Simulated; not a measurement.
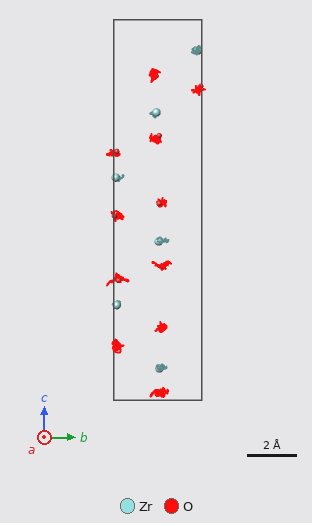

Molecular dynamics of a 17-atom cell of Zr₆O₁₁, 600 fs long. It starts from the last geometry of an earlier run, with fresh velocities. Lines trace each atom's path, in the colour of its element; spheres stand at the starting positions. Seen along the a axis in the simulation cell.

Method: DFT PBEsol, scalar-relativistic, plane waves, PAW. Settings: plane-wave cutoff 420 eV; k-point mesh 4 × 4 × 1; Fermi-Dirac smearing 0.0776 eV; volume 1.02 times that of the reference cell; Langevin thermostat (NVT); set temperature 900 K; time step 2 fs; friction 0.02 per fs.

What do the traces tell about the motion?

Answer. Root-mean-square distances from the starting positions over the second half, with the common drift of all atoms taken out: O 0.35 Å, Zr 0.33 Å. Against the typical shortest distance between atoms in the first frame, about 2.0 Å these are wide excursions, but the first-neighbour bonds of the start all hold: the network flexes, or its layers or units shift against each other, without breaking. Over the second half the temperature averages 905 K (spread ±187 K). The potential energy in the second half lies on average 81.8 meV per atom above the first frame. The mean pressure there is 4.3 GPa.

The PBEsol dynamics run behind this (17 atoms in its input) took 16 min of wall time on 4 threads of Intel Xeon at 2.7 GHz, with a peak memory of 0.77 GiB. Command: `dft run input.yaml --threads 4 --pin off --max-ram 9216MiB --backend cpu --events-out ev --progress --plain --runs-dir out`. The host was shared, and the program was a development build.
